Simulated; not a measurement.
The structure in question:

```cif
data_structure
_symmetry_space_group_name_H-M 'P 1'
_symmetry_Int_Tables_number 1
_cell_length_a 6.2873
_cell_length_b 3.8115
_cell_length_c 5.8500
_cell_angle_alpha 90.000
_cell_angle_beta 90.000
_cell_angle_gamma 90.000
_cell_volume 140.19
loop_
_atom_site_label
_atom_site_type_symbol
_atom_site_fract_x
_atom_site_fract_y
_atom_site_fract_z
_atom_site_occupancy
Zr1 Zr 0.00000 0.00000 0.00000 1
S1 S 0.66667 0.00000 0.75080 1
S2 S 0.33333 0.00000 0.24920 1
Zr2 Zr 0.50000 0.50000 0.00000 1
S3 S 0.16667 0.50000 0.75080 1
S4 S 0.83333 0.50000 0.24920 1
```

**Say what kind of structure these coordinates give.**

The solid is ZrS₂. The space group is C2/m (No. 12); the lattice is base-centred monoclinic. In the cell are 2 Zr, 4 S, which makes 2 formula units. The coordination shell of Zr holds six S in an octahedral arrangement at 2.55 to 2.62 Å. S is coordinated by three Zr in a trigonal pyramidal arrangement at 2.55 to 2.62 Å. Not all metal-metal contacts are counted. The bonds build ZrS2 layers parallel to (001).

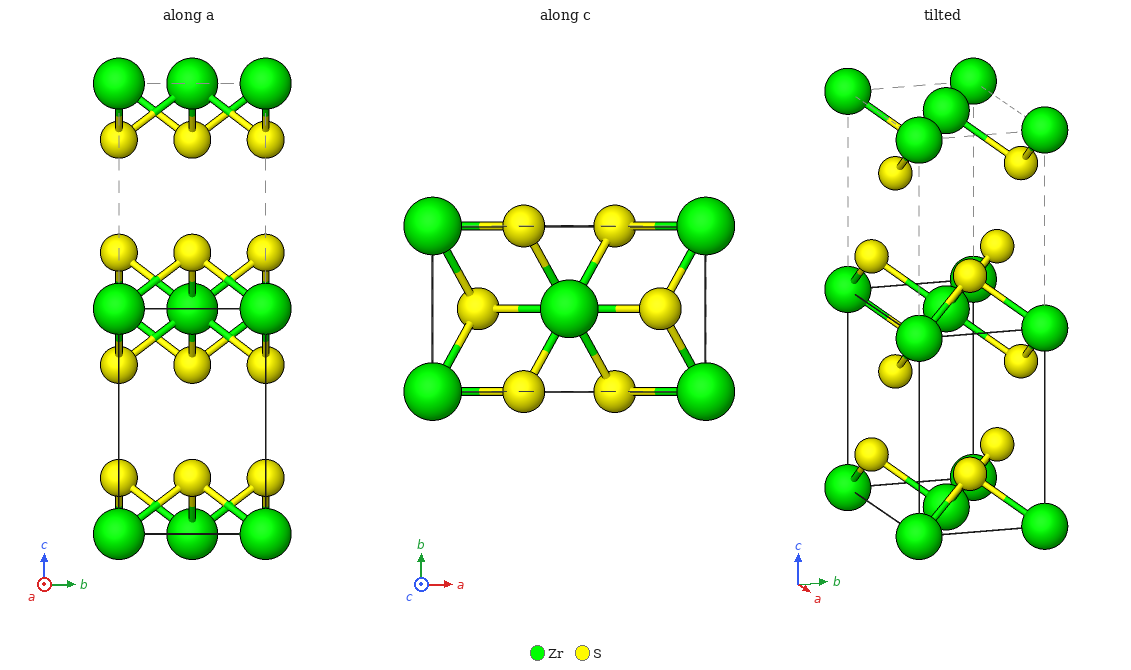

A ball-and-stick rendering, viewed along the a axis, along the c axis and slightly off an axis. A block of 1×1×2 cells is shown, with one conventional unit cell in solid outline. Colours: zirconium green, sulfur yellow.

The structure comes from a structure as deposited in the Crystallography Open Database. The cell was then strained or its atoms displaced on purpose. It was the input of a calculation with the program.

Time and hardware: the r2SCAN single point behind this (3 atoms in its input) needed 53 s on one thread of Intel Xeon at 2.5 GHz (Skylake/Cascade Lake), with a peak memory of 0.73 GiB. The command was `dft run input.yaml --threads 1 --pin off --max-ram 2560MiB --backend cpu --events-out ev --progress --plain --runs-dir out`. The host was shared with other jobs. The program was a development build.
